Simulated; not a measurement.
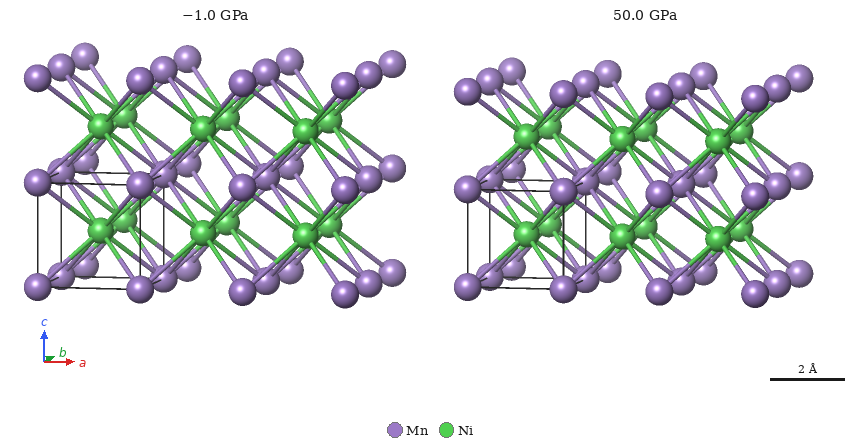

A crystal of MnNi (set up in P4/mmm), relaxed (cell and atoms) at several target pressures. The picture shows the first and the last member. Style: ball-and-stick. Shown: the cell of the calculation, repeated 3 × 2 × 2 with one cell outlined, slightly off an axis.

Computed with an electronic-structure code: DFT PBEsol, scalar-relativistic, plane waves, PAW. Settings: plane-wave cutoff 420 eV; k-point mesh 14 × 14 × 14 at −1.0 to 25.0, 16 × 16 × 16 at 50.0 GPa; occupations gaussian; smearing width 0.1 eV; collinear spin; cell and atoms relaxed; force threshold 0.008 eV/Å.

| pressure (GPa) | volume (Å³/atom) | a (Å) | c (Å) |
| --- | --- | --- | --- |
| −1.0 | 11.865 | 2.875 | 2.870 |
| 0.0 | 11.799 | 2.870 | 2.864 |
| 1.0 | ? | ? | ? |
| 4.0 | 11.553 | 2.850 | 2.845 |
| 12.0 | 11.140 | 2.815 | 2.811 |
| 25.0 | 10.582 | 2.767 | 2.764 |
| 50.0 | 9.711 | 2.689 | 2.686 |

### One row is withheld. What does the calculation give there?

Murnaghan's form V = V₀(1 + B′P/B₀)^(−1/B′), with V₀ = 11.799 Å³ from the row at zero pressure, fits the other rows with B₀ = 195 GPa and B′ = 2.74 (largest miss 0.013 Å³). At 1.0 GPa it gives 11.799 × (1 + 2.74 × 1.0/195)^(−1/2.74) = 11.739 Å³ per atom. The calculation gives 11.735 Å³/atom (a = 2.865 Å, c = 2.860 Å). The estimate is 0.004 Å³/atom too high. From the first member to the last: Mn–Mn 2.875 → 2.689 Å, Mn–Ni 2.489 → 2.328 Å.

The whole series:

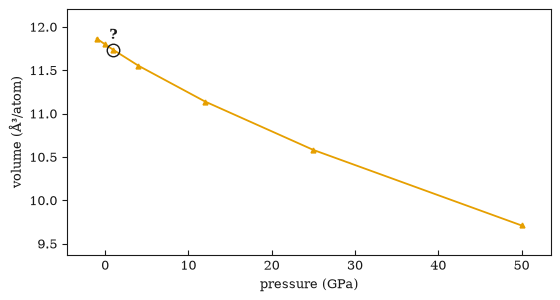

The cells carry a magnetic moment (4.2 to 3.5 μB per cell, summed over the sites, first to last member); only the order that this cell allows was tried.

Cost: 7 of the runs behind this (inputs of 2 atoms) took 76 s to 3.7 min of wall time each (median 1.7 min), on one thread (processor not recorded). Among them: PBEsol cell relaxation, 3 min. Launch command of the longest: `dft run input.yaml --threads 1 --pin off --max-ram 1331MiB --backend cpu --events-out ev --progress --plain --runs-dir out`. The program was a development build.
